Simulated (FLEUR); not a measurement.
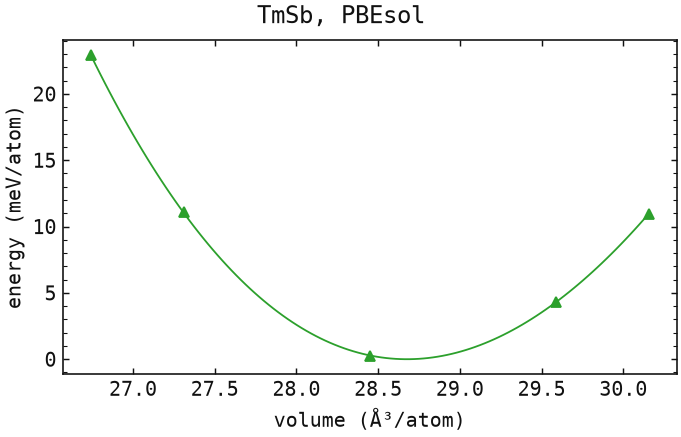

Figure. Energy against volume for TmSb, space group Fm-3m (No. 225).

A third-order Birch–Murnaghan fit gives V0 = 28.68 Å³/atom, B0 = 50.1 GPa and B′ = 4.0. The energy is 22.93 meV/atom at volume 26.74 Å³/atom and 10.94 meV/atom at 30.15 Å³/atom; the lowest computed point is at volume 28.45 Å³/atom (0.26 meV/atom).

Computed with FLEUR MaX-R8.1 (later development tree): all-electron LAPW DFT, collinear spins; energies at scaled volumes of the given cell, shape and fractions fixed, counted from the fit's minimum, third-order Birch-Murnaghan fit. Level: PBEsol, collinear spin.

- k mesh: 8×8×8
- occupations: Fermi–Dirac
- smearing width: 0.05 eV
- potentials: all electron
- program settings: basis FLAPW, kmax 4.1 1/bohr

Cell as given: a = 4.317 Å, b = 4.317 Å, c = 4.317 Å, α = 60.00°, β = 60.00°, γ = 60.00°; 2 atoms.

Caveats: may lie on a higher state.
